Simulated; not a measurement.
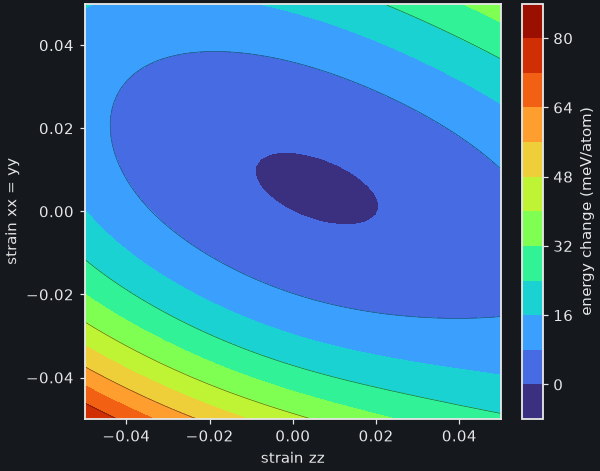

The plot gives the computed map of the energy change over strain zz and strain xx = yy.

Computed with an electronic-structure code: biaxial strain in the xy plane and strain along z of a crystal, fractional coordinates fixed, by plane-wave density functional theory with PAW datasets, free energies less that of the undisturbed cell, pressure positive in compression. Level: r2SCAN, no spin polarisation.

For which of these solids was it computed?
A. MgSe, Fm-3m (No. 225), 20.2 Å³/atom
B. LiPb, Pm-3m (No. 221), 21.8 Å³/atom
C. NbRu, P4/mmm (No. 123), 15.2 Å³/atom

B, LiPb: energy change from 0.00 meV/atom to 80.04 meV/atom. The others give: NbRu, energy change from −15 meV/atom to 492 meV/atom; MgSe, energy change from 0 meV/atom to 130 meV/atom.

For LiPb, limits of the calculation: reference crystal is not relaxed.

For MgSe, limits of the calculation: reference crystal is not relaxed.

For NbRu, limits of the calculation: reference crystal is not relaxed.

Timing: 74 of the runs behind this (r2SCAN single point; inputs of 2 atoms) took 2.5 to 39 s of wall time each (median 22 s), on one thread of Arm Neoverse V1 or Arm Neoverse V2. The hosts were shared, and the program was a development build.
